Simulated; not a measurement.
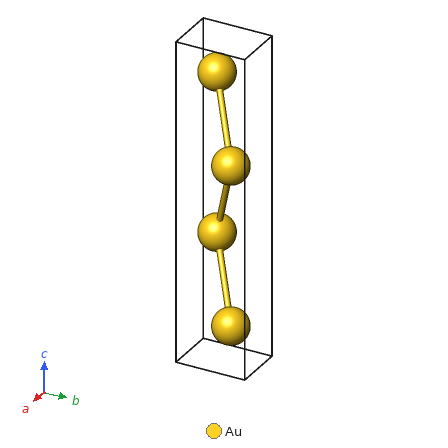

System: Au, space group P6_3/mmc (No. 194). The picture shows the cell.

Starting cell:
```xyz
4
Lattice="-1.4326 -2.4813 0.0000 1.4326 -2.4813 0.0000 0.0000 0.0000 9.5812" Properties=species:S:1:pos:R:3 pbc="T T T"
Au    0.0000   -3.3084    1.1976
Au    0.0000   -3.3084    5.9882
Au    0.0000   -1.6542    8.3835
Au    0.0000   -1.6542    3.5929
```

Method: rigid opening of a crystal across a plane by lengthening cell vector c along the normal, one cut a cell, unrelaxed, by plane-wave density functional theory with PAW datasets, free energies less that of the undisturbed cell; scalar-relativistic. Level: PBEsol, no spin polarisation.

| setting | value |
| --- | --- |
| wave cutoff | 420 eV |
| k mesh | 24×24×6 |
| occupations | Gaussian |
| smearing width | 0.15 eV |
| k shift | (0, 0, 0) (mesh steps) |
| start | relaxed |
| height of the cut | 0 (fraction of cell vector c) |

Describe the result: the separation energy and traction against opening. The opening takes the values 0.0, 0.5, 1.0, 2.0, 3.0, 6.0 Å.

The energy levels off at about 1900 mJ/m², the work of separating the two rigid halves, or 950 mJ/m² for each new face on average. The separation energy rises from 0.0 mJ/m² at opening 0.0 Å to 1900.1 mJ/m² at 6.0 Å. The traction goes from −0.04 GPa at opening 0.0 Å to 0.00 GPa at 6.0 Å, not monotonically, with a high of 14.75 GPa at 0.5 Å. The greatest sampled traction is 14.8 GPa. The opening at greatest traction is 0.5 Å.

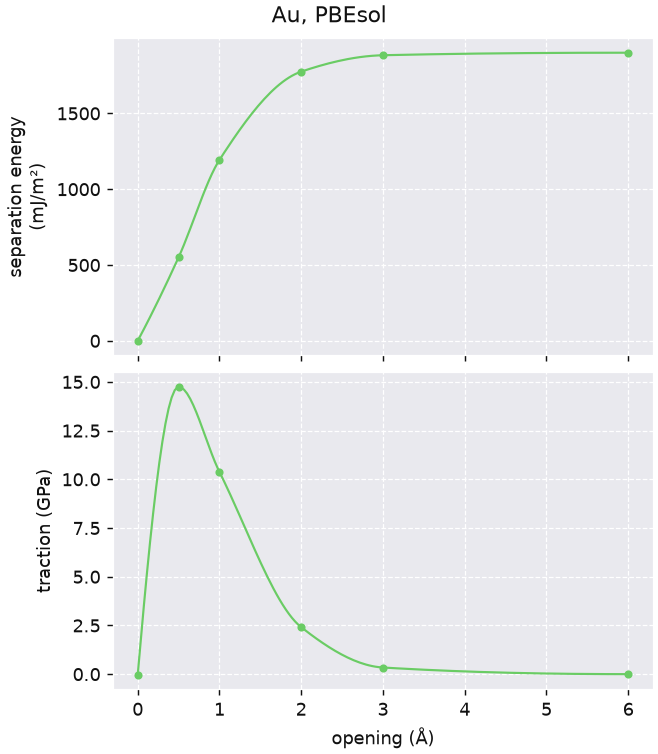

Timing: 6 of the runs behind this (PBEsol single point; inputs of 4 atoms) needed 17 to 60 s of wall time each (median 39 s), on 2 threads of Arm Neoverse V1. Launch command: `dft run input.yaml --threads 2 --pin off --max-ram 5120MiB --backend cpu --events-out ev --progress --plain --runs-dir out`. The hosts were shared, so the times are rough. The program was a development build.
